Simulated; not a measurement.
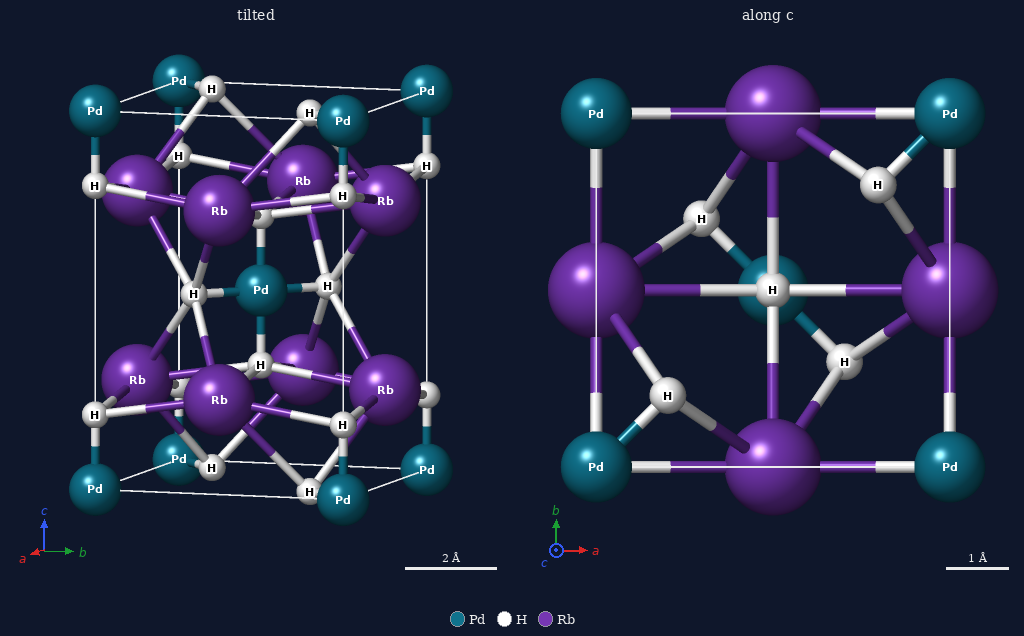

The figure gives a ball-and-stick picture of the atoms, viewed slightly off an axis and along the c axis. The edges of the conventional unit cell are marked. Cell: a = 5.77 Å, b = 5.77 Å, c = 8.41 Å, α = 90.00°, β = 90.00°, γ = 90.00°.

Shown is a structure as deposited in the Crystallography Open Database, scaled to 97.1 % of the listed volume, as it stood before any relaxation. It was run through an electronic-structure code as a DFT input.

Characterise what is shown.

Answer. Composition: Rb$_{2}$H$_{4}$Pd. Space group P4_2/mnm (No. 136), lattice primitive tetragonal. The cell has 14 atoms, namely 4 Rb, 8 H, 2 Pd. Around each Pd lie four H in a square planar arrangement at about 1.7 Å. H bonds to four Rb and one Pd in a distorted square pyramidal arrangement (about 2.9 Å to Rb, 1.7 Å to Pd). Around each Rb lie eight H at about 2.9 Å. The bonds build a three-dimensional framework.

All computed values are from the program, DFT, PAW plane waves, r2SCAN. Settings: an energy cutoff of 500 eV, a 6×6×4 sampling of the Brillouin zone, Fermi-Dirac smearing of 0.035 eV, no spin polarisation.

Classify it as metallic or gapped, with the value.

Answer. An insulator at this level, with a gap of 3.28 eV on the k-mesh.

What charge does Bader's analysis assign to each element?

Answer. Rb +0.81 e; H -0.38 e; Pd -0.08 e.

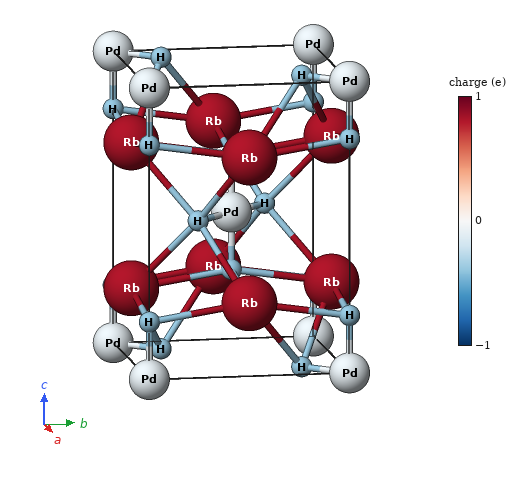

The atoms coloured by those charges. The run's cell of 14 atoms is drawn.

Can this geometry be taken as optimised?

Answer. No. The largest force is 0.17 eV/Å, on H. The pressure is 0.6 GPa, so the cell would expand.

The run behind this (14 atoms in its input) took 4.4 min on one thread of Intel Xeon Platinum 8259CL (Skylake/Cascade Lake), with a peak memory of 1.4 GiB. Command: `dft run input.yaml --threads 1 --pin off --max-ram 2560MiB --backend cpu --events-out ev --progress --plain --runs-dir out`. The host was shared with other jobs. The program was a development build.
